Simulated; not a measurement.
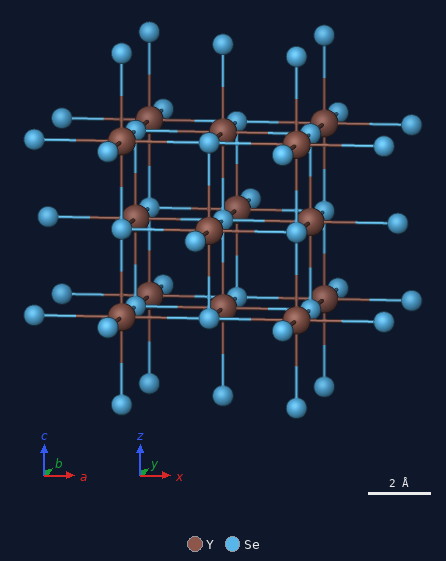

Crystalline YSe (Fm-3m): the ratio of the cell's length along z to its lengths across, counted as 1 for the reference, is changed at fixed volume (a tetragonal or Bain path), with the atoms kept at their fractional coordinates. x, y and z are the Cartesian axes of the input. The picture shows the reference cell. Style: ball-and-stick. Shown: the conventional cell (4 times the calculation's cell), along the b axis, with a slight tilt. Lengths and directions refer to the drawn axes.

These are results of an electronic-structure code, DFT r2SCAN, scalar-relativistic, plane waves, PAW, not measurements. Set-up: plane-wave cutoff 500 eV; k-point mesh 16 × 16 × 16; occupations gaussian; smearing width 0.15 eV; no spin polarisation. Energies (free energies at the smearing named) are counted from the cell as listed in its source, which wasn't relaxed.

```xyz
2
Lattice="0.0000 2.8750 2.8750 2.8750 0.0000 2.8750 2.8750 2.8750 0.0000" Properties=species:S:1:pos:R:3 pbc="T T T"
Y     0.0000    0.0000    0.0000
Se    2.8750    2.8750    2.8750
```

**Predict the energy profile (the relative ratio: 0.650, 0.707, 0.780, 0.850, 0.920, 0.960, 1.000, 1.100, 1.200, 1.300, 1.414, 1.500).**

| axial ratio over its reference value | energy change (meV/atom) |
| --- | --- |
| 0.650 | 3174 |
| 0.707 | 1813 |
| 0.780 | 802 |
| 0.850 | 303 |
| 0.920 | 71 |
| 0.960 | 16 |
| 1.000 | 0 |
| 1.100 | 76 |
| 1.200 | 248 |
| 1.300 | 480 |
| 1.414 | 811 |
| 1.500 | 1106 |

The lowest computed point lies at the relative ratio 1.00 (0 meV/atom). The distortion takes the space group from Fm-3m to I4/mmm. At the relative ratio 1.50 the cell of the drawing goes a 5.750 → 5.023 Å, b 5.750 → 5.023 Å, c 5.750 → 7.535 Å.

The computed profile:

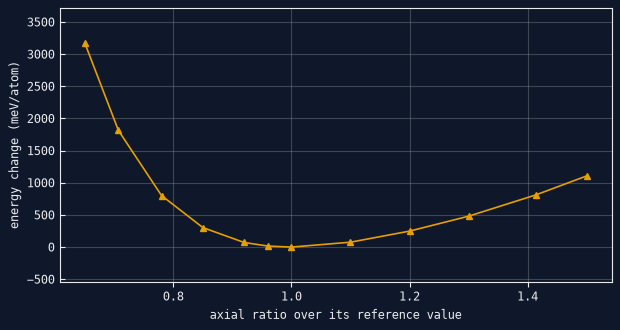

Time and hardware: 12 of the runs behind this (r2SCAN single point; inputs of 2 atoms) took 17 to 55 s of wall time each (median 38 s), on one thread of Arm Neoverse V1. Launch command: `dft run input.yaml --threads 1 --pin off --max-ram 2560MiB --backend cpu --events-out ev --progress --plain --runs-dir out`. The hosts were shared with other jobs. The program was a development build.
